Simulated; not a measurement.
System: Co on a slab of content TaN.

Structure:
```yaml
crystal:
  lattice:
    - [6.20150, 0.00000, 0.00000]
    - [-3.10070, 5.37060, 0.00000]
    - [0.00000, 0.00000, 23.32940]
  atoms:
    - { symbol: Ta, position: [0.16667, 0.33333, 0.36435] }
    - { symbol: Ta, position: [0.16667, 0.83333, 0.36435] }
    - { symbol: Ta, position: [0.66667, 0.33333, 0.36435] }
    - { symbol: Ta, position: [0.66667, 0.83333, 0.36435] }
    - { symbol: N, position: [0.33333, 0.16667, 0.41861] }
    - { symbol: N, position: [0.33333, 0.66667, 0.41861] }
    - { symbol: N, position: [0.83333, 0.16667, 0.41861] }
    - { symbol: N, position: [0.83333, 0.66667, 0.41861] }
    - { symbol: Ta, position: [0.50000, 0.50000, 0.47287] }
    - { symbol: Ta, position: [0.50000, 0.00000, 0.47287] }
    - { symbol: Ta, position: [0.00000, 0.50000, 0.47287] }
    - { symbol: Ta, position: [0.00000, 0.00000, 0.47287] }
    - { symbol: N, position: [0.66667, 0.33333, 0.52731] }
    - { symbol: N, position: [0.66667, 0.83333, 0.52731] }
    - { symbol: N, position: [0.16667, 0.33333, 0.52731] }
    - { symbol: N, position: [0.16667, 0.83333, 0.52731] }
    - { symbol: Ta, position: [0.83333, 0.66667, 0.58691] }
    - { symbol: Ta, position: [0.83333, 0.16667, 0.58691] }
    - { symbol: Ta, position: [0.33333, 0.66667, 0.58691] }
    - { symbol: Ta, position: [0.33333, 0.16667, 0.58691] }
    - { symbol: N, position: [0.00000, 0.50000, 0.62632] }
    - { symbol: N, position: [0.00000, 0.00000, 0.62632] }
    - { symbol: N, position: [0.50000, 0.50000, 0.62632] }
    - { symbol: N, position: [0.50000, 0.00000, 0.62632] }
```

Input of one of the runs behind the figure:
```
crystal:
  lattice:
    - [6.2014901195, 0.0, 0.0]
    - [-3.1007450597, 5.3706479848, 0.0]
    - [0.0, 0.0, 25.329369349]
  atoms:
    - { symbol: Ta, position: [0.1666666667, 0.3333333333, 0.3355788248] }
    - { symbol: Ta, position: [0.1666666667, 0.8333333333, 0.3355788248] }
    - { symbol: Ta, position: [0.6666666667, 0.3333333333, 0.3355788248] }
    - { symbol: Ta, position: [0.6666666667, 0.8333333333, 0.3355788248] }
    - { symbol: "N", position: [0.3333333333, 0.1666666667, 0.3855553502] }
    - { symbol: "N", position: [0.3333333333, 0.6666666667, 0.3855553502] }
    - { symbol: "N", position: [0.8333333333, 0.1666666667, 0.3855553502] }
    - { symbol: "N", position: [0.8333333333, 0.6666666667, 0.3855553502] }
    - { symbol: Ta, position: [0.5, 0.5, 0.4355318756] }
    - { symbol: Ta, position: [0.5, 0.0, 0.4355318756] }
    - { symbol: Ta, position: [0.0, 0.5, 0.4355318756] }
    - { symbol: Ta, position: [0.0, 0.0, 0.4355318756] }
    - { symbol: "N", position: [0.6666666667, 0.3333333333, 0.4856782665] }
    - { symbol: "N", position: [0.6666666667, 0.8333333333, 0.4856782665] }
    - { symbol: "N", position: [0.1666666667, 0.3333333333, 0.4856782665] }
    - { symbol: "N", position: [0.1666666667, 0.8333333333, 0.4856782665] }
    - { symbol: Ta, position: [0.8333333333, 0.6666666667, 0.5405669973] }
    - { symbol: Ta, position: [0.8333333333, 0.1666666667, 0.5405669973] }
    - { symbol: Ta, position: [0.3333333333, 0.6666666667, 0.5405669973] }
    - { symbol: Ta, position: [0.3333333333, 0.1666666667, 0.5405669973] }
    - { symbol: "N", position: [0.0, 0.5, 0.5768615863] }
    - { symbol: "N", position: [0.0, 0.0, 0.5768615863] }
    - { symbol: "N", position: [0.5, 0.5, 0.5768615863] }
    - { symbol: "N", position: [0.5, 0.0, 0.5768615863] }
    - { symbol: Co, position: [0.0, 0.5, 0.6550317125], spin: 3.0 }
basis:
  ecutwfc: 420
kpoints:
  mp_grid: { grid: [6, 6, 1] }
hamiltonian:
  xc: pbe
  dispersion: d3bj
scf:
  occupations: { method: gaussian, width: 0.1 }
output:
  forces: true
  eigenvalues: true
  populations: true
  write_density: true
  write_potential: true
  elf: true
  volumetric_format: npy
magnetization:
  spin_polarized: true
relax:
  adjacent_minimum: "off"
  f_tol: 0.03
  max_steps: 70
  constraints: [{ sites: [0, 1, 2, 3, 4, 5, 6, 7, 8, 9, 10, 11] }]
efield:
  axis: 3
  dipole_correction: true
  ramp_width: 0.04
```

Launched with:
```bash
dft run input.yaml --threads 4 --pin off --max-ram 10240MiB --backend cpu --events-out ev --progress --plain --runs-dir out
```

Calculation: adsorption at several starting sites on a slab cut from the named crystal, one adsorbate a surface cell, the lower planes held, the adsorption energy counts from the clean slab and the free, spin-polarised adsorbate, negative where bound, plane waves with PAW datasets, Γ-centred k mesh. Level: PBE with D3(BJ), collinear spin.

- crystal formula: TaN
- crystal space group number: 225
- Miller index h: 1
- Miller index k: 1
- Miller index l: 1
- top plane: N
- bottom plane: Ta
- planes: 6
- surface cell: (2, 2)
- slab thickness as cut: 6.33 Å
- vacuum: 17 Å
- surface area: 33.31 Å²
- wave cutoff: 420 eV
- k mesh: 6×6×1
- occupations: Gaussian
- smearing width: 0.1 eV
- boundary: dipole corrected
- adsorbate: Co

Sites are named by a rule of distances and placed in fractions of the cell vectors a and b; the slab's top layers relax too; key: 1 = top site at (0.00, 0.50); 2 = hollow site at (0.17, 0.33).

Predict the adsorption energy of each starting site.

Among these starts the lowest is no. 2, at −4.829 eV; no. 1 is 2.397 eV higher. The height over highest slab atom, in Å, is 1.631 for no. 1 and 0.521 for no. 2. The dipole change, in e Å, is 0.428 for no. 1 and 0.191 for no. 2.

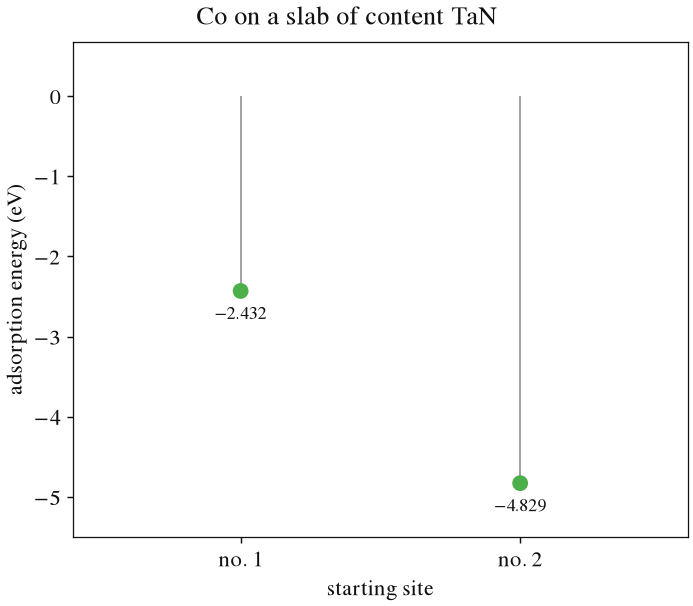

Limits of the calculation: another magnetic order may lie lower; starting moments lost; xc potential rough in thin density.

Cost: 3 timed runs behind this (PBE+D3(BJ) relaxation; inputs of 24 to 25 atoms) needed 88 s to 7.6 min of wall time each, on 4 threads of Intel Xeon Platinum 8259CL (Skylake/Cascade Lake) or Intel Xeon Platinum 8488C (Sapphire Rapids). The hosts were shared with other jobs. The program was a development build.
